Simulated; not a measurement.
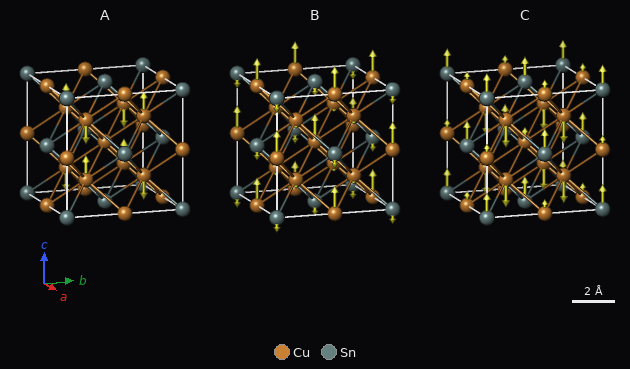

Modes of solid Cu3Sn relaxed at 11 GPa, space group Fm-3m (No. 225), at the zone centre (one member of each degenerate set). Displacements are drawn as yellow arrows; their common scale and sign are arbitrary. Style: ball-and-stick. Shown: the conventional cell (4 times the calculation's cell), slightly off an axis. Lengths and directions refer to the drawn axes.

Theory: DFT LDA, scalar-relativistic, plane waves, PAW.

The frequencies depend somewhat on the k-mesh and the smearing.

> Give the symmetry species and the selection rules of each.

A is T₂g, Raman-active by symmetry (164 cm⁻¹). B is T₁u, infrared-active by symmetry (156 cm⁻¹). C is T₁u, infrared-active by symmetry (224 cm⁻¹). The crystal has a centre of inversion, so no mode is both. In a metal the free carriers screen the infrared response.

Cost: the LDA phonon run behind this took 3.2 min (wall time) on one thread of Arm Neoverse V1, with a peak memory of 1.4 GiB. The host was shared, and the program was a development build.
